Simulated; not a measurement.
**Run report: AlSi$_{16}$O$_{32}$, geometry relaxation (part 1 of 6)**

System: AlSi$_{16}$O$_{32}$ (defect cell, 49 atoms in the cell).
Method: DFT PBE, scalar-relativistic, plane waves, PAW, PAW set soft_1, spin-polarised.

The structure derives from an entry of the Crystallography Open Database. It belongs to a series of runs on one base structure; here: end point A relaxed.

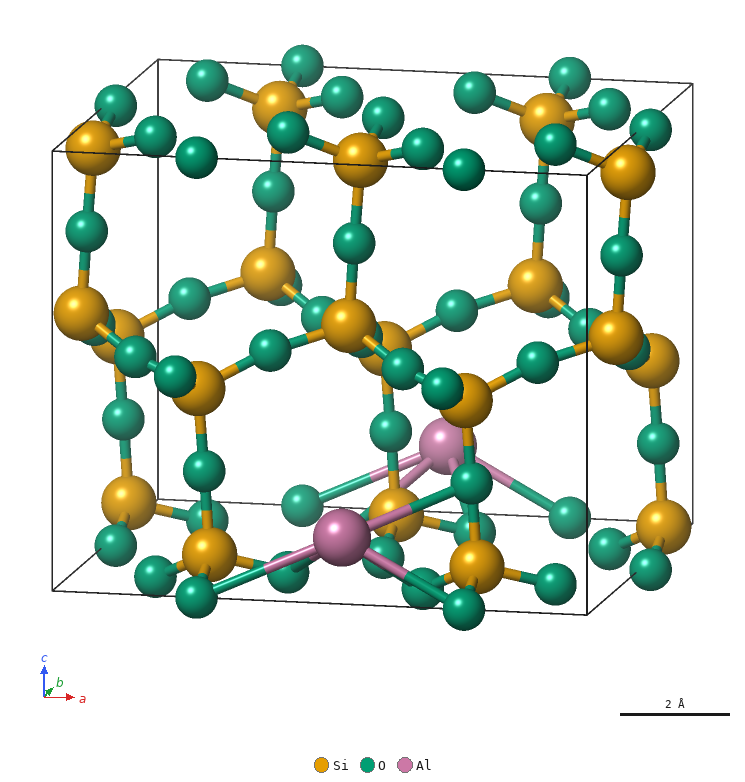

The input geometry (ball-and-stick view of the cell of the calculation, seen slightly off an axis). An atom can appear more than once, as a periodic image.

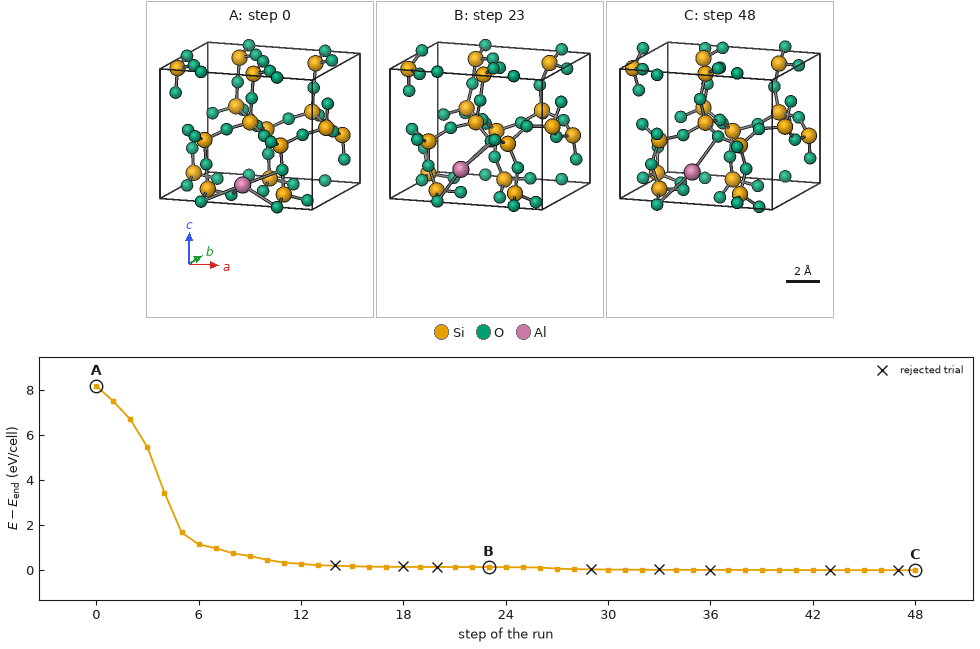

Frames of the relaxation (ball-and-stick view of the cell of the calculation, seen slightly off an axis) above the curves, on which the letters mark them (the first geometry is step 0 here and step 1 in the log).

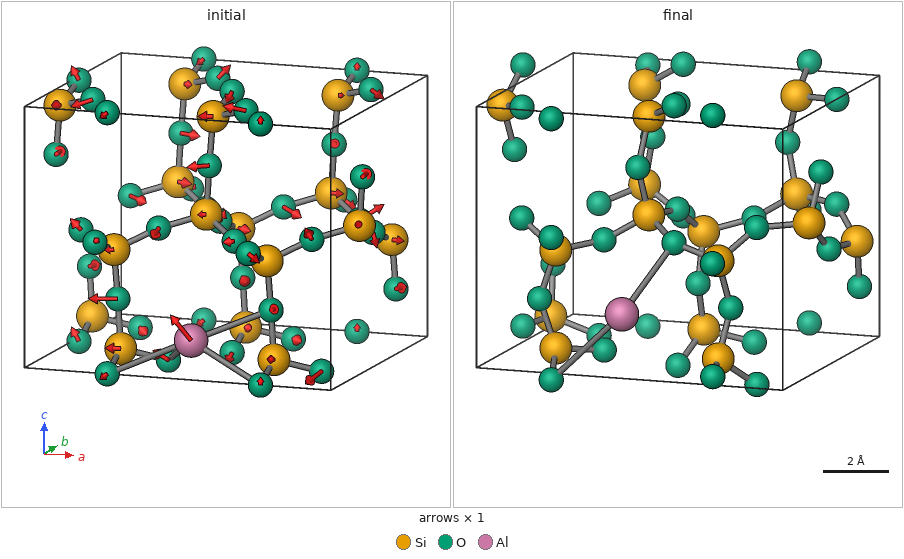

Before (left) and after (right) the relaxation, at one scale (ball-and-stick view of the cell of the calculation, seen slightly off an axis). The red arrows give the displacements, at true length. The largest move is that of Al49, 1.06 Å. By element the largest moves are Al 1.06 Å, O 0.96 Å, Si 0.53 Å. The cell doesn't change. Among the contacts that change: O21–Al49 4.102 → 2.539 Å, O47–Al49 2.819 → 3.746 Å, O41–Al49 2.675 → 3.509 Å, O44–Al49 2.635 → 3.450 Å. Among the angles that change: Si25–O30–Si27 177.0° → 135.2°, Si26–O29–Si28 177.0° → 141.5°, Si2–O5–Si4 177.0° → 143.4°. Over 48 geometry steps the energy falls by 8.178 eV per cell of the calculation. The largest force component goes from 1.4 to 0.0072 eV/Å. The line search rejected the trial steps at points 14, 18, 20, 29, 33, 36, 43, 47 (counted from 0) and went back. (Atoms are counted from 1 in the order of the input.)

The input and output of the run follow.

## The input
```yaml
crystal:
  lattice:
    - [-10.092, 0.0, 0.0]
    - [0.0, -8.743, 0.0]
    - [0.0, 0.0, 8.254]
  atoms:
    - { symbol: Si, position: [0.4889, 0.3314, 0.5618] }
    - { symbol: Si, position: [0.5111, 0.6686, 0.0618] }
    - { symbol: Si, position: [0.5111, 0.3314, 0.9382] }
    - { symbol: Si, position: [0.4889, 0.6686, 0.4382] }
    - { symbol: O, position: [0.5, 0.6732, 0.25] }
    - { symbol: O, position: [0.5, 0.3268, 0.75] }
    - { symbol: O, position: [0.47995, 0.5, 0.5] }
    - { symbol: O, position: [0.52005, 0.5, 0.0] }
    - { symbol: O, position: [0.60735, 0.2446, 0.487] }
    - { symbol: O, position: [0.39265, 0.7554, 0.987] }
    - { symbol: O, position: [0.39265, 0.2446, 0.013] }
    - { symbol: O, position: [0.60735, 0.7554, 0.513] }
    - { symbol: Si, position: [0.2389, 0.8314, 0.5618] }
    - { symbol: Si, position: [0.2611, 0.1686, 0.0618] }
    - { symbol: Si, position: [0.2611, 0.8314, 0.9382] }
    - { symbol: Si, position: [0.2389, 0.1686, 0.4382] }
    - { symbol: O, position: [0.25, 0.1732, 0.25] }
    - { symbol: O, position: [0.25, 0.8268, 0.75] }
    - { symbol: O, position: [0.22995, 0.0, 0.5] }
    - { symbol: O, position: [0.27005, 0.0, 0.0] }
    - { symbol: O, position: [0.35735, 0.7446, 0.487] }
    - { symbol: O, position: [0.14265, 0.2554, 0.987] }
    - { symbol: O, position: [0.14265, 0.7446, 0.013] }
    - { symbol: O, position: [0.35735, 0.2554, 0.513] }
    - { symbol: Si, position: [0.9889, 0.3314, 0.5618] }
    - { symbol: Si, position: [0.0111, 0.6686, 0.0618] }
    - { symbol: Si, position: [0.0111, 0.3314, 0.9382] }
    - { symbol: Si, position: [0.9889, 0.6686, 0.4382] }
    - { symbol: O, position: [0.0, 0.6732, 0.25] }
    - { symbol: O, position: [0.0, 0.3268, 0.75] }
    - { symbol: O, position: [0.97995, 0.5, 0.5] }
    - { symbol: O, position: [0.02005, 0.5, 0.0] }
    - { symbol: O, position: [0.10735, 0.2446, 0.487] }
    - { symbol: O, position: [0.89265, 0.7554, 0.987] }
    - { symbol: O, position: [0.89265, 0.2446, 0.013] }
    - { symbol: O, position: [0.10735, 0.7554, 0.513] }
    - { symbol: Si, position: [0.7389, 0.8314, 0.5618] }
    - { symbol: Si, position: [0.7611, 0.1686, 0.0618] }
    - { symbol: Si, position: [0.7611, 0.8314, 0.9382] }
    - { symbol: Si, position: [0.7389, 0.1686, 0.4382] }
    - { symbol: O, position: [0.75, 0.1732, 0.25] }
    - { symbol: O, position: [0.75, 0.8268, 0.75] }
    - { symbol: O, position: [0.72995, 0.0, 0.5] }
    - { symbol: O, position: [0.77005, 0.0, 0.0] }
    - { symbol: O, position: [0.85735, 0.7446, 0.487] }
    - { symbol: O, position: [0.64265, 0.2554, 0.987] }
    - { symbol: O, position: [0.64265, 0.7446, 0.013] }
    - { symbol: O, position: [0.85735, 0.2554, 0.513] }
    - { symbol: Al, position: [0.5388427, 0.0156724, 0.1474579], spin: 1.0 }
magnetization:
  spin_polarized: true
basis:
  ecutwfc: 420.0
kpoints:
  mp_grid: { grid: [1, 1, 2] }
hamiltonian:
  xc: pbe
  pseudopotentials: { kind: paw, paw: { folder: soft_1 } }
scf:
  occupations: { method: gaussian, width: 0.02 }
  lower_state_search: "off"
relax:
  f_tol: 0.03
  max_steps: 60
  adjacent_minimum: "off"
```

Command:
```bash
dft run input.yaml --threads 4 --pin off --max-ram 10240MiB --backend cpu --events-out ev --progress --plain --runs-dir out
```

## Log
```
Engine: dft, aarch64-unknown-linux-gnu
Pseudopotentials: kind: paw
Pseudopotential: Si, paw, valence charge 4, recommended cutoff 420 eV (normal), [file]
Pseudopotential: O, paw, valence charge 6, recommended cutoff 420 eV (normal), [file]
Pseudopotential: Al, paw, valence charge 3, recommended cutoff 420 eV (normal), [file]
Functional definition: PBE
  parameter kappa = 0.804
  parameter beta = 0.06672455060314922
  exchange = pbe_x(kappa = kappa, mu = beta*pi^2/3)
  correlation = pbe_c(beta = beta)
Crystal: 49 atoms, lattice volume = 728.286 Å³
Basis set: ecut = 420 eV, 14267 PW (Γ), exchange–correlation on 144×120×120 points (8 copies of the dense FFT grid, shifted against one another)
Bands: 179, of which v1, the nominal top of the filled ones, is band 130 counted from 1 (129 counted from 0)
Symmetry: 1 space group operations
Space group: P1 (ITA 1), of the structure as read, at distance tolerance 9.0e-5 Å
Magnetic group: BNS 1.1 (UNI 1), of the structure as read, at distance tolerance 9.0e-5 Å
k-points: 2
Non-local potential: Si, projectors of the file, l = 0: 2, l = 1: 2, l = 2: 1
Non-local potential: O, projectors of the file, l = 0: 2, l = 1: 2, l = 2: 1
Non-local potential: Al, projectors of the file, l = 0: 2, l = 1: 2, l = 2: 1
PAW form: soft (Blöchl's): semilocal exchange-correlation on the pseudo side does not see the compensation charge
PAW one-centre angular grid: Si, 110 points (default); XC on 64 Gauss nodes
PAW one-centre angular grid: O, 110 points (default); XC on 64 Gauss nodes
PAW one-centre angular grid: Al, 110 points (default); XC on 64 Gauss nodes
Initial density: superposition of atomic densities (chi_scale 0.1, normalization cell, long waves kept (reshape's long-wave potential 0.28 eV rms))
Starting moments: Σ|m| = 1 μB on 1 of 49 sites
Initial wavefunctions: pseudopotential atomic-orbital guess
Functional: x = pbe(κ = 0.804, μ = 0.2195149727645171), c = pbe(β = 0.06672455060314922)
SCF iter   1: F=—  HF=-28946.670917 eV  |F-HF|=—  |Δ(HF+E_count)|=         —  Δρ=6.83e-2 (↑6.83e-2 ↓6.78e-2)  dr2=1.17e2  dr2_m=4.18e-2  M=1.000 μB ∫|m|=1.019 μB  β_m=0.30  ethr=3.10e-3  ⟨swp⟩=6.0  Hψ=3230  notcnv=0  defer=92
preconditioner: auto → Resta (q_TF=auto, 2.296 Å⁻¹)  ε∞=2.6  [insulator: Δε(μ)=0.191 eV  Ē_g=15.139 eV  σ=0.020 eV  W_gap=1.00  n_scr=146 (ndim 8)  ℏωp=19.2 eV  f_vac=0.163  D(μ)=0.00/eV (n_scr^D=0)  ε∞_Penn≈2.6]
spin=Collinear: Resta preconditioning applied to the charge; magnetization (m = ρ↑ − ρ↓) channel mixes plain (no charge-response kernel on spin).
SCF iter   2: F=—  HF=-28918.071357 eV  |F-HF|=—  |Δ(HF+E_count)|=    2.86e1  Δρ=3.05e-2 (↑3.05e-2 ↓3.02e-2)  dr2=2.65e1  dr2_m=2.57e-2  M=1.000 μB ∫|m|=1.023 μB  β_m=0.30  ethr=3.10e-3  ⟨swp⟩=3.0  Hψ=1781  notcnv=0  defer=173
SCF iter   3: F=—  HF=-28911.492831 eV  |F-HF|=—  |Δ(HF+E_count)|=    6.58e0  Δρ=1.48e-2 (↑1.48e-2 ↓1.48e-2)  dr2=3.27e0  dr2_m=1.52e-2  M=1.000 μB ∫|m|=1.023 μB  β_m=0.30  ethr=3.10e-3  ⟨swp⟩=2.8  Hψ=1340  notcnv=0  defer=179
SCF iter   4: F=—  HF=-28911.016900 eV  |F-HF|=—  |Δ(HF+E_count)|=   4.76e-1  Δρ=2.11e-3 (↑2.11e-3 ↓1.94e-3)  dr2=1.61e-1  dr2_m=7.37e-3  M=1.000 μB ∫|m|=1.026 μB  β_m=0.30  ethr=1.26e-3  ⟨swp⟩=3.8  Hψ=1222  notcnv=0  defer=179
SCF iter   5: F=—  HF=-28911.043145 eV  |F-HF|=—  |Δ(HF+E_count)|=   2.62e-2  Δρ=1.64e-3 (↑1.64e-3 ↓1.57e-3)  dr2=5.59e-2  dr2_m=4.41e-3  M=1.000 μB ∫|m|=1.030 μB  β_m=0.30  ethr=6.22e-5  ⟨swp⟩=3.0  Hψ=1090  notcnv=0  defer=179
SCF iter   6: F=—  HF=-28911.092636 eV  |F-HF|=—  |Δ(HF+E_count)|=   4.95e-2  Δρ=7.71e-4 (↑7.71e-4 ↓7.36e-4)  dr2=5.59e-3  dr2_m=2.81e-3  M=1.000 μB ∫|m|=1.035 μB  β_m=1.00  ethr=2.16e-5  ⟨swp⟩=3.5  Hψ=872  notcnv=0  defer=179
SCF iter   7: F=—  HF=-28911.106334 eV  |F-HF|=—  |Δ(HF+E_count)|=   1.37e-2  Δρ=3.31e-4 (↑3.31e-4 ↓2.55e-4)  dr2=1.97e-3  dr2_m=2.65e-4  M=1.000 μB ∫|m|=1.053 μB  β_m=0.30  ethr=2.16e-6  ⟨swp⟩=3.5  Hψ=1344  notcnv=0  defer=179
SCF iter   8: F=—  HF=-28911.107864 eV  |F-HF|=—  |Δ(HF+E_count)|=   1.53e-3  Δρ=2.09e-4 (↑2.09e-4 ↓1.63e-4)  dr2=3.67e-4  dr2_m=1.45e-4  M=1.000 μB ∫|m|=1.055 μB  β_m=0.30  ethr=7.62e-7  ⟨swp⟩=2.0  Hψ=1005  notcnv=0  defer=179
Mixer restart at iter 8: flushing history
spin-set hold released at iteration 8 (site moments contracting): the magnetisation degrees of freedom join the quasi-Newton model from the next iteration; the mixer history was flushed
SCF iter   9: F=—  HF=-28911.108262 eV  |F-HF|=—  |Δ(HF+E_count)|=   3.97e-4  Δρ=1.61e-4 (↑1.61e-4 ↓1.18e-4)  dr2=2.12e-4  dr2_m=9.22e-5  M=1.000 μB ∫|m|=1.056 μB  β_m=0.65  ethr=1.42e-7  ⟨swp⟩=2.5  Hψ=879  notcnv=0  defer=179
SCF iter  10: F=—  HF=-28911.108886 eV  |F-HF|=—  |Δ(HF+E_count)|=   6.25e-4  Δρ=6.07e-5 (↑6.07e-5 ↓4.32e-5)  dr2=5.22e-5  dr2_m=5.56e-6  M=1.000 μB ∫|m|=1.060 μB  β_m=0.64  ethr=8.17e-8  ⟨swp⟩=3.5  Hψ=1338  notcnv=0  defer=179
iter 11 did not close the SCF: its close was put off for a magnetic moment that had not settled (scf_convergence_deferred on its scf_iter line)
SCF iter  11: F=-28911.108915 eV  HF=-28911.108914 eV  |F-HF|=1.20e-6  |Δ(HF+E_count)|=   2.74e-5  Δρ=1.97e-5 (↑1.97e-5 ↓9.64e-6)  dr2=6.83e-6  dr2_m=6.38e-7  M=1.000 μB ∫|m|=1.061 μB  β_m=0.82  ethr=8.69e-9  ⟨swp⟩=5.0  Hψ=2291  notcnv=0
SCF iter  12: F=-28911.108917 eV  HF=-28911.108918 eV  |F-HF|=2.60e-7  |Δ(HF+E_count)|=   3.67e-6  Δρ=6.49e-6 (↑6.49e-6 ↓5.89e-6)  dr2=7.84e-7  dr2_m=3.06e-8  M=1.000 μB ∫|m|=1.061 μB  ethr=2.64e-9  ⟨swp⟩=2.0  Hψ=2237  notcnv=0
SCF 1 converged in 12 iterations: F = -28911.108917 eV  dr2 = 7.84e-7
  greatest PAW one-centre occupation: 0.871 electrons in one spin orbital (limit 2), on the O atom at site 45 (counted from 0), in its partial waves of l = 0
relax step   1: F+E_penalty+E_count = -28911.10891727 eV  Δ(F+E_penalty+E_count) = +0.000e0 eV  max|allowed force component| = 1.372e0 eV/Å  Δτ_max = 0.0000 Å  (12 SCF iters, dr2 threshold 2.25e-5 eV, accepted)
Initial density: handed on by an earlier stage of this run
Starting moments: Σ|m| = 1 μB on 1 of 49 sites; this step starts from the density that it was given
Initial wavefunctions: those handed on with the density
iter 1 solved again at ethr=6.11e-5 eV; its pass at ethr=3.10e-3 eV (dr2=1.58e-1 eV) is discarded
SCF iter   1: F=—  HF=-28911.814494 eV  |F-HF|=—  |Δ(HF+E_count)|=         —  Δρ=2.89e-3 (↑2.89e-3 ↓2.62e-3)  dr2=1.61e-1  dr2_m=3.37e-3  M=1.000 μB ∫|m|=1.061 μB  β_m=0.30  ethr=6.11e-5  ⟨swp⟩=2.2  Hψ=3171  notcnv=0  defer=171
preconditioner: auto → Resta (q_TF=auto, 2.296 Å⁻¹)  ε∞=2.7  [insulator: Δε(μ)=0.587 eV  Ē_g=17.146 eV  σ=0.020 eV  W_gap=1.00  n_scr=146 (ndim 8)  ℏωp=22.1 eV  f_vac=0.266  D(μ)=0.00/eV (n_scr^D=0)  ε∞_Penn≈2.7]
spin=Collinear: Resta preconditioning applied to the charge; magnetization (m = ρ↑ − ρ↓) channel mixes plain (no charge-response kernel on spin).
SCF iter   2: F=—  HF=-28911.793661 eV  |F-HF|=—  |Δ(HF+E_count)|=   2.08e-2  Δρ=2.06e-3 (↑2.06e-3 ↓1.83e-3)  dr2=8.02e-2  dr2_m=2.01e-3  M=1.000 μB ∫|m|=1.060 μB  β_m=0.65  ethr=6.11e-5  ⟨swp⟩=2.0  Hψ=560  notcnv=0  defer=171
SCF iter   3: F=—  HF=-28911.786413 eV  |F-HF|=—  |Δ(HF+E_count)|=   7.25e-3  Δρ=4.23e-4 (↑4.23e-4 ↓3.45e-4)  dr2=2.85e-3  dr2_m=1.16e-4  M=1.000 μB ∫|m|=1.061 μB  β_m=0.72  ethr=3.10e-5  ⟨swp⟩=3.0  Hψ=1040  notcnv=0  defer=176
SCF iter   4: F=—  HF=-28911.786597 eV  |F-HF|=—  |Δ(HF+E_count)|=   1.83e-4  Δρ=1.76e-4 (↑1.76e-4 ↓1.24e-4)  dr2=6.72e-4  dr2_m=3.02e-5  M=1.000 μB ∫|m|=1.062 μB  β_m=0.83  ethr=1.10e-6  ⟨swp⟩=2.5  Hψ=1108  notcnv=0  defer=176
SCF iter   5: F=—  HF=-28911.786759 eV  |F-HF|=—  |Δ(HF+E_count)|=   1.62e-4  Δρ=7.00e-5 (↑7.00e-5 ↓6.52e-5)  dr2=1.02e-4  dr2_m=1.30e-6  M=1.000 μB ∫|m|=1.062 μB  β_m=0.87  ethr=2.60e-7  ⟨swp⟩=3.0  Hψ=1044  notcnv=0  defer=179
[...]
  greatest PAW one-centre occupation: 0.869 electrons in one spin orbital (limit 2), on the O atom at site 45 (counted from 0), in its partial waves of l = 0
relax step   2: F+E_penalty+E_count = -28911.78674592 eV  Δ(F+E_penalty+E_count) = -6.778e-1 eV  max|allowed force component| = 7.133e-1 eV/Å  Δτ_max = 0.1949 Å  (6 SCF iters, dr2 threshold 1.00e-4 eV, accepted)
preconditioner: auto → Resta (q_TF=auto, 2.296 Å⁻¹)  ε∞=2.7  [insulator: Δε(μ)=0.690 eV  Ē_g=17.108 eV  σ=0.020 eV  W_gap=1.00  n_scr=146 (ndim 8)  ℏωp=22.1 eV  f_vac=0.265  D(μ)=0.00/eV (n_scr^D=0)  ε∞_Penn≈2.7]
spin=Collinear: Resta preconditioning applied to the charge; magnetization (m = ρ↑ − ρ↓) channel mixes plain (no charge-response kernel on spin).
  greatest PAW one-centre occupation: 0.868 electrons in one spin orbital (limit 2), on the O atom at site 43 (counted from 0), in its partial waves of l = 0
relax step   3: F+E_penalty+E_count = -28912.59652854 eV  Δ(F+E_penalty+E_count) = -8.098e-1 eV  max|allowed force component| = 7.759e-1 eV/Å  Δτ_max = 0.1950 Å  (8 SCF iters, dr2 threshold 3.18e-5 eV, accepted)
preconditioner: auto → Resta (q_TF=auto, 2.296 Å⁻¹)  ε∞=2.7  [insulator: Δε(μ)=0.718 eV  Ē_g=17.019 eV  σ=0.020 eV  W_gap=1.00  n_scr=146 (ndim 8)  ℏωp=22.1 eV  f_vac=0.260  D(μ)=0.00/eV (n_scr^D=0)  ε∞_Penn≈2.7]
spin=Collinear: Resta preconditioning applied to the charge; magnetization (m = ρ↑ − ρ↓) channel mixes plain (no charge-response kernel on spin).
  greatest PAW one-centre occupation: 0.867 electrons in one spin orbital (limit 2), on the O atom at site 7 (counted from 0), in its partial waves of l = 0
relax step   4: F+E_penalty+E_count = -28913.82583569 eV  Δ(F+E_penalty+E_count) = -1.229e0 eV  max|allowed force component| = 1.060e0 eV/Å  Δτ_max = 0.2000 Å  (7 SCF iters, dr2 threshold 1.00e-4 eV, accepted)
preconditioner: auto → Resta (q_TF=auto, 2.296 Å⁻¹)  ε∞=2.7  [insulator: Δε(μ)=0.740 eV  Ē_g=16.819 eV  σ=0.020 eV  W_gap=1.00  n_scr=146 (ndim 8)  ℏωp=22.1 eV  f_vac=0.250  D(μ)=0.00/eV (n_scr^D=0)  ε∞_Penn≈2.7]
spin=Collinear: Resta preconditioning applied to the charge; magnetization (m = ρ↑ − ρ↓) channel mixes plain (no charge-response kernel on spin).
  greatest PAW one-centre occupation: 0.866 electrons in one spin orbital (limit 2), on the O atom at site 7 (counted from 0), in its partial waves of l = 0
```

Cost: the PBE relaxation behind this (49 atoms in its input) needed 8.8 min (wall time) on 4 threads of Arm Neoverse V1, with a peak memory of 2.2 GiB. The host was shared, so the time is rough. The program was a development build.
